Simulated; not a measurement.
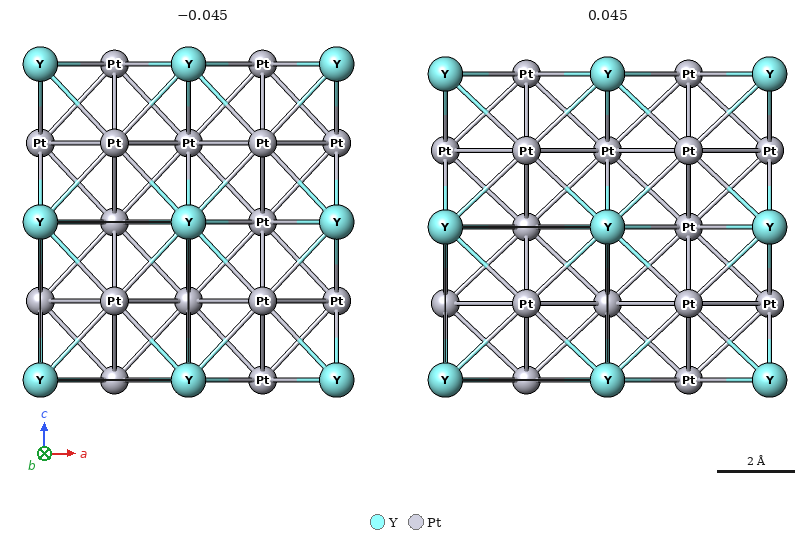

A crystal of YPt₃ (set up in Pm-3m), under uniaxial strain along a (b, c relaxed, atoms fixed by symmetry), with energies (extrapolated to zero smearing) counted from the relaxed crystal, which is the row at zero. The picture shows the first and the last member. A ball-and-stick model of the cell of the calculation, repeated 2 × 1 × 2 with one cell outlined, seen along the b axis.

Computed with an electronic-structure code: DFT PBEsol, scalar-relativistic, plane waves, PAW. Settings: plane-wave cutoff 420 eV; k-point mesh 14 × 14 × 14; occupations gaussian; smearing width 0.1 eV; no spin polarisation; force threshold 0.008 eV/Å.

| strain | energy (meV/atom) | a (Å) | b (Å) |
| --- | --- | --- | --- |
| −0.045 | 18.82 | 3.879 | 4.136 |
| −0.03 | 8.44 | 3.940 | 4.109 |
| −0.015 | 2.10 | 4.001 | 4.085 |
| 0.0 | 0.00 | 4.062 | 4.062 |
| 0.015 | 1.98 | 4.123 | 4.042 |
| 0.03 | ? | ? | ? |
| 0.045 | 17.88 | 4.245 | 4.006 |

Question: Fill in the missing row.

Answer: A parabola through three neighbouring rows (0.0, 0.015, 0.045) gives, with Lagrange weights, (−0.3333)(0.00) + (1.0000)(1.98) + (0.3333)(17.88) = 7.94 meV/atom. The calculation gives 7.93 meV/atom (a = 4.184 Å, b = 4.023 Å). The estimate is 0.01 meV/atom too high. From the first member to the last: Pt–Y 2.925 → 2.833 Å, Pt–Pt 2.925 → 2.833 Å, Pt–Y 2.835 → 2.918 Å.

The whole series:

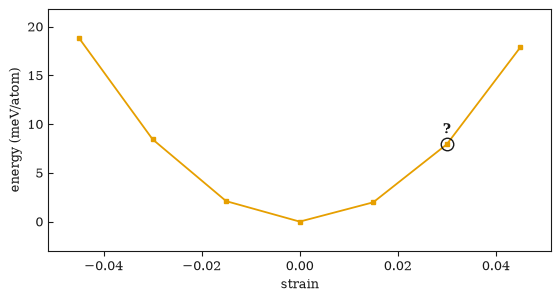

Whether another phase lies lower wasn't checked.

Wall times with 4 atoms in the input, where recorded: PBEsol single point, 12 s; PBEsol cell relaxation (6 runs), 2.5 to 3.1 min each. They ran on one thread of Arm Neoverse V2. Launch command: `dft run input.yaml --threads 1 --pin off --max-ram 2560MiB --backend cpu --events-out ev --progress --plain --runs-dir out`. This isn't a like-for-like benchmark. The hosts were shared with other jobs. The program was a development build.
